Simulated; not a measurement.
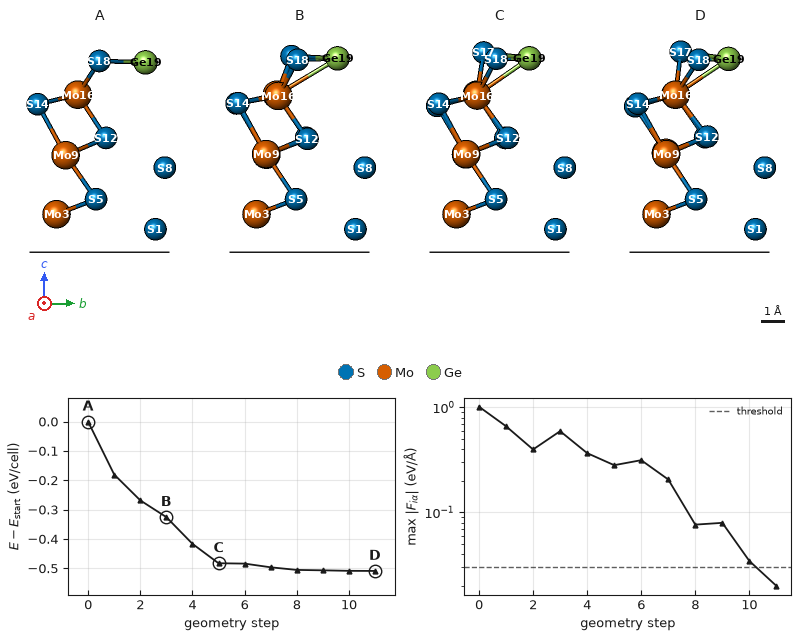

Frames of a constrained relaxation of a slab of composition GeMo$_{6}$S$_{12}$ (cut from the R-3m phase), marked on the history of the run. Style: ball-and-stick. Shown: the cell of the calculation, outlined in the plane, without the vacuum (origin shifted), along the a axis.

Case: Ge put at a hollow S-S-S site. The slab is the (1 0 1) face of MoS2 with Ge on it. 8 atoms are held fixed.

Computed with DFT PBE+D3(BJ), scalar-relativistic, plane waves, PAW. Set-up: plane-wave cutoff 420 eV; k-point mesh 5 × 5 × 1; occupations gaussian; smearing width 0.1 eV; no spin polarisation; dipole correction; atoms relaxed in a fixed cell; force threshold 0.03 eV/Å; at most 70 steps.

**Describe the path.**

After 11 geometry steps the energy has fallen by 0.509 eV per cell of the calculation. The largest force component left free by the constraints goes from 1 to 0.02 eV/Å. The largest move is that of an S atom, 0.91 Å at 63° to the normal (+c side). By element the largest moves are S 0.91 Å, Ge 0.82 Å, Mo 0.17 Å. The cell stays as it was. Near-neighbour distances that change, for instance: Ge–S 2.258 → 2.864 Å, Ge–Mo 3.266 → 2.803 Å, Mo–Mo 3.133 → 2.880 Å, Mo–Mo 3.113 → 2.905 Å. Among the angles between lasting bonds that change: Mo–S–Ge 135.5° → 106.8°, S–Mo–S 147.6° → 128.7°, S–Mo–S 107.8° → 126.1°. From step 0 to 3: S and Ge atoms move most (0.40 Å), energy −0.325 eV per cell of the calculation. From step 3 to 5: S and Ge atoms move most (0.38 Å), energy −0.157 eV per cell of the calculation. From step 5 to 11: an S atom moves most (0.13 Å), energy −26.2 meV per cell of the calculation.

```
step  E − E(0), meV/atom  largest force component, eV/Å
   0                0.00                         1.0143
   1               -9.49                         0.6609
   2              -14.12                         0.3973
   3              -17.12                         0.5935
   4              -21.91                         0.3668
   5              -25.39                         0.2816
   6              -25.46                         0.3142
   7              -26.12                         0.2058
   8              -26.59                         0.0765
   9              -26.66                         0.0796
  10              -26.76                         0.0345
  11              -26.77                         0.0200
```

Limits of the set-up: the periodic images lie only 6.2 Å apart, so the values are limited by the cell's size.

Cost: the PBE+D3(BJ) relaxation behind this (19 atoms in its input) took 4.6 min of wall time on 4 threads of Intel Xeon 6975P-C (Granite Rapids), with a peak memory of 2.8 GiB. Command: `dft run input.yaml --threads 4 --pin off --max-ram 10240MiB --backend cpu --events-out ev --progress --plain --runs-dir out`. The host was shared, so the time is rough. The program was a development build.
